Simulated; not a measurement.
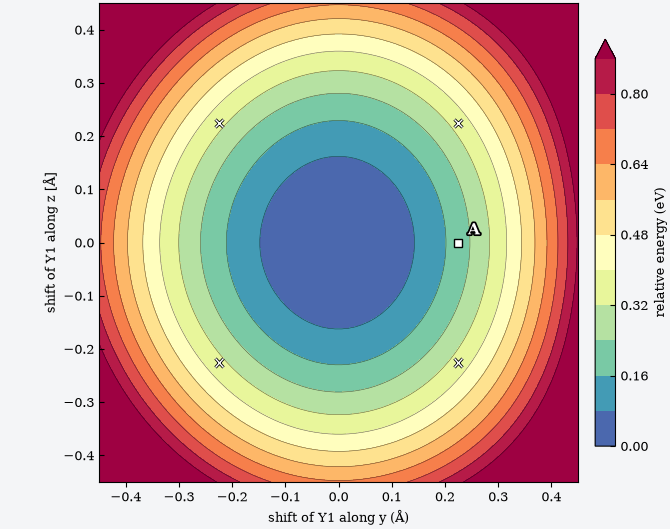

YHSe (P-6m2, No. 187; 3 atoms in the cell). Atom Y1 is moved over a plane while all other atoms and the cell stay fixed (its periodic images move with it) (x along [1 0 0], y along [1 2 0], z along [0 0 1] of the conventional cell). The first coordinate is: shift of Y1 along y; the second: shift of Y1 along z. The grid has 5 × 5 points; 13 points were computed and 8 follow by symmetry. At 4 points there is no value. Points are written as (first, second). Energies are in eV per cell, from the lowest grid point. The reference cell is the one listed in the database, not relaxed at this level. Level of theory: DFT PBE, scalar-relativistic, plane waves, PAW. Settings: cutoff 420 eV, k-mesh 9×9×8 in the order of the run's cell vectors, gaussian smearing 0.05 eV, no spin polarisation.

In the figure: filled contours, crosses at grid points without a value, one colour for all values above the top of the scale, the point A. Between grid points the surface is interpolated.

Which way does the force act at A, and how strong is it?

A, at (0.225 Å, 0.000 Å), is not a stationary point. The computed force is 1.8 eV/Å in the plane, pointing left in the picture (components −1.8 and 0.0 eV/Å).
